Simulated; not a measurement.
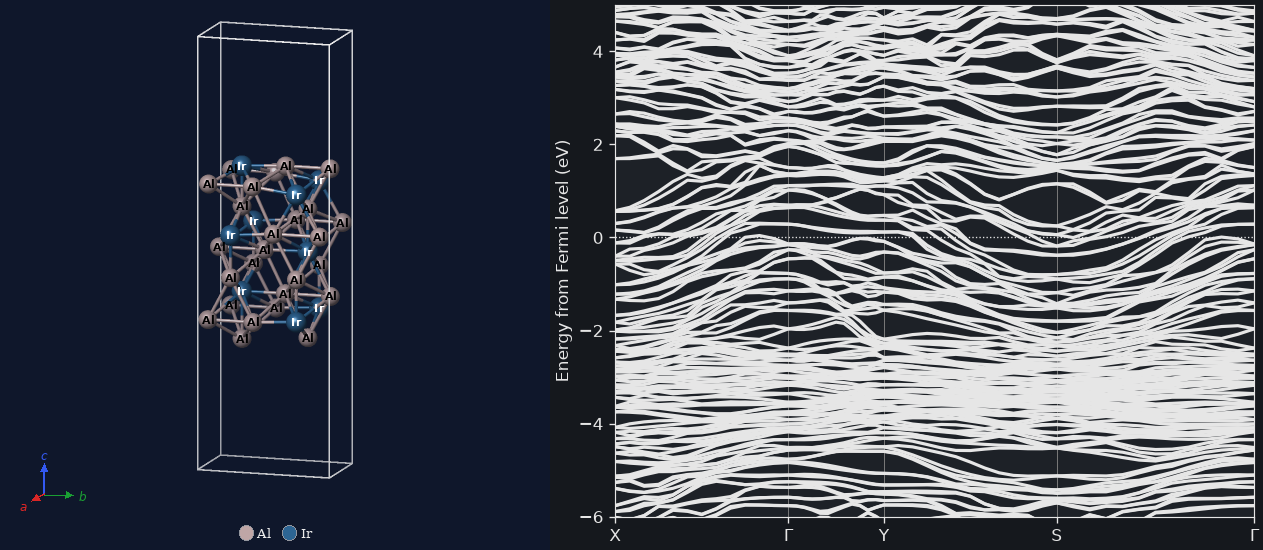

Band structure, beside the structure. Energies are counted from the Fermi level.

System: a (100) slab cut from Al₃Ir (P6_3/mmc), ended by Al₂Ir above and Al below, 24 atoms in the cell.

```cif
data_structure
_symmetry_space_group_name_H-M 'P 1'
_symmetry_Int_Tables_number 1
_cell_length_a 4.2975
_cell_length_b 7.7954
_cell_length_c 24.9247
_cell_angle_alpha 90.000
_cell_angle_beta 90.000
_cell_angle_gamma 90.000
_cell_volume 835.00
loop_
_atom_site_label
_atom_site_type_symbol
_atom_site_fract_x
_atom_site_fract_y
_atom_site_fract_z
_atom_site_occupancy
Al1 Al 0.50000 0.75000 0.30231 1
Al2 Al 0.50000 0.25000 0.29077 1
Al3 Al 0.00000 0.42104 0.34791 1
Al4 Al 0.00000 0.07896 0.34791 1
Ir1 Ir 0.00000 0.75000 0.35459 1
Al5 Al 0.50000 0.92111 0.40087 1
Al6 Al 0.50000 0.57889 0.40087 1
Ir2 Ir 0.50000 0.25000 0.40013 1
Al7 Al 0.00000 0.75000 0.45290 1
Al8 Al 0.00000 0.25000 0.44797 1
Al9 Al 0.50000 0.42152 0.49944 1
Al10 Al 0.50000 0.07848 0.49944 1
Ir3 Ir 0.50000 0.75000 0.50101 1
Al11 Al 0.00000 0.92451 0.55481 1
Al12 Al 0.00000 0.57549 0.55481 1
Ir4 Ir 0.00000 0.25000 0.54578 1
Al13 Al 0.50000 0.75000 0.59950 1
Al14 Al 0.50000 0.25000 0.59657 1
Al15 Al 0.00000 0.41676 0.66108 1
Al16 Al 0.00000 0.08324 0.66108 1
Ir5 Ir 0.00000 0.75000 0.64857 1
Al17 Al 0.50000 0.91797 0.69558 1
Al18 Al 0.50000 0.58203 0.69558 1
Ir6 Ir 0.50000 0.25000 0.68985 1
```

Level of theory: DFT PBE, spin-orbit coupling, plane waves, PAW, 8×5×1 k mesh, 420 eV cutoff, Gaussian smearing of 0.1 eV.

Is there a gap at the Fermi level?

Answer. A metal: bands cross the Fermi level along this path.

Which levels at Γ lie nearest to the Fermi level?

Answer. At Γ the nearest levels lie 0.14 eV below and 0.29 eV above the Fermi level.

The PBE single point with spin-orbit coupling behind this (24 atoms in its input) needed 30 min of wall time on 4 threads of Intel Xeon Platinum 8559C (Emerald Rapids), with a peak memory of 9.2 GiB. Launch command: `dft run input.yaml --threads 4 --pin off --max-ram 10240MiB --backend cpu --events-out ev --progress --plain --runs-dir out`. The host was shared, so the time is rough. The program was a development build.
